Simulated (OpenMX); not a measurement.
Input of the run:

```
System.CurrrentDirectory             ./
System.Name                          Si
DATA.PATH                            ./DFT_DATA13
level.of.stdout                      1
level.of.fileout                     0
Species.Number                       1
<Definition.of.Atomic.Species
  Si  Si7.0-s3p3d2           Si_CA13
Definition.of.Atomic.Species>

Atoms.Number                         6
Atoms.SpeciesAndCoordinates.Unit     FRAC
<Atoms.SpeciesAndCoordinates
    1  Si    0.5000000000    0.7500000000    0.2500000000   2.000  2.000
    2  Si    0.2500000000    0.7500000000    0.5000000000   2.000  2.000
    3  Si    0.2500000000    0.5000000000    0.7500000000   2.000  2.000
    4  Si    0.5000000000    0.2500000000    0.7500000000   2.000  2.000
    5  Si    0.7500000000    0.5000000000    0.2500000000   2.000  2.000
    6  Si    0.7500000000    0.2500000000    0.5000000000   2.000  2.000
Atoms.SpeciesAndCoordinates>

Atoms.UnitVectors.Unit               Ang
<Atoms.UnitVectors
    -3.3360831900    3.3360831900    3.3360831900
     3.3360831900   -3.3360831900    3.3360831900
     3.3360831900    3.3360831900   -3.3360831900
Atoms.UnitVectors>

scf.XcType                           LDA
scf.SpinPolarization                 off
scf.ElectronicTemperature            580.226
scf.energycutoff                     300.0
scf.maxIter                          100
scf.EigenvalueSolver                 band
scf.Kgrid                            7 7 7
scf.Mixing.Type                      rmm-diisk
scf.Init.Mixing.Weight               0.05
scf.Min.Mixing.Weight                0.001
scf.Max.Mixing.Weight                0.3
scf.Mixing.History                   25
scf.Mixing.StartPulay                8
scf.criterion                        1.0e-8
scf.stress.tensor                    on
MD.Type                              nomd
Band.dispersion                      on
Band.Nkpath                          6
<Band.kpath
   26   0.000000  0.000000  0.000000    0.500000 -0.500000  0.500000  G H
   18   0.500000 -0.500000  0.500000    0.000000  0.000000  0.500000  H N
   18   0.000000  0.000000  0.500000    0.000000  0.000000  0.000000  N G
   22   0.000000  0.000000  0.000000    0.250000  0.250000  0.250000  G P
   22   0.250000  0.250000  0.250000    0.500000 -0.500000  0.500000  P H
   13   0.250000  0.250000  0.250000    0.000000  0.000000  0.500000  P N
Band.kpath>
```

System: Si, space group Im-3m, 6 atoms in the primitive cell.

Computed with OpenMX 3.8.5: LDA, OpenMX 2013 LDA set, Si7.0-s3p3d2, grid cutoff 300 Ry, no spin polarisation, no spin-orbit coupling, 7×7×7 k mesh, Fermi-Dirac smearing of 0.05 eV.

What will the band structure look like? The path is Γ–H–N–Γ–P–H|P–N.

The bands leave a gap. The gap along this path is 0.09 eV and indirect, from the valence-band top at H to the conduction-band bottom between Γ and H; the smallest direct gap is 0.30 eV, between Γ and H. It is not wide against the smearing used. Three bands meet at the valence-band top at H: it is triply degenerate (spin aside). The top valence band spans 2.1 eV and the lowest conduction band 2.2 eV. The direct gaps are 4.07 eV at Γ, 4.10 eV at P and 0.31 eV at H.

The basis of atomic orbitals isn't converged, which shifts gaps and empty levels. LDA, GGA and most meta-GGA functionals understate gaps. This isn't the form of Si at room conditions, which is diamond.

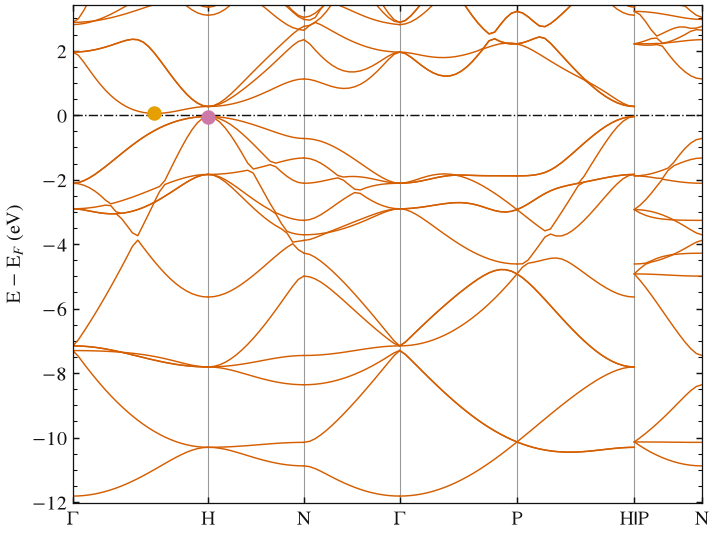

Band structure. Energies are counted from the Fermi level.

Time and hardware: the LDA band structure behind this (6 atoms in its input) needed 4 min of wall time on one thread of Arm Neoverse V1. Command: `openmx Si.dat -nt 1 > Si.std`. The host was shared with other jobs, which can slow a run.
